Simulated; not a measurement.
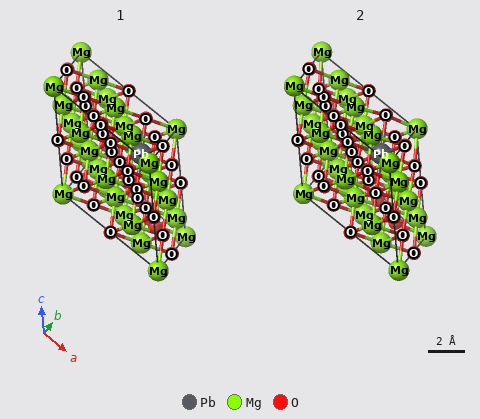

Two geometries of a defect cell of composition Mg₁₅PbO₁₆, drawn at one scale. One is the start of a relaxation, the other its converged end. The picture is a ball-and-stick view of the cell of the calculation (origin shifted), seen slightly off an axis.

All numbers below come from DFT PBEsol, scalar-relativistic, plane waves, PAW. Set-up: plane-wave cutoff 420 eV; k-point mesh 2 × 2 × 2; occupations gaussian; smearing width 0.02 eV; mesh shifted by (0.5, 0.5, 0.5); no spin polarisation; atoms relaxed in a fixed cell; force threshold 0.03 eV/Å; at most 40 steps.

### Which of the two is the end point?

Structure 2 is the relaxed one. The energy falls by 3.088 eV per cell of the calculation in 3 geometry steps. The largest force component goes from 4.8 to 0.0019 eV/Å. The largest moves, 0.20 Å, are those of O atoms. By element the largest moves are O 0.20 Å, Mg 0.05 Å. Pb stays in place. The cell stays as it was. Among the contacts that change: Mg–O 2.107 → 1.911 Å, O–Pb 2.107 → 2.303 Å, Mg–O 2.107 → 2.150 Å, Mg–O 2.107 → 2.070 Å. Bond angles that change, for instance: O–Mg–O 90.0° → 98.5°, Mg–O–Mg 180.0° → 171.5°, O–Mg–O 90.0° → 84.7°.

Limits of the set-up: the periodic images lie only 7.3 Å apart, so the values are limited by the cell's size.

Run time: the PBEsol relaxation behind this (32 atoms in its input) took 8 s on 8 threads of Arm Neoverse V1, with a peak memory of 0.69 GiB. The command was `dft run input.yaml --threads 8 --pin off --max-ram 16384MiB --backend cpu --events-out ev --progress --plain --runs-dir out`. The host was shared with other jobs. The program was a development build.
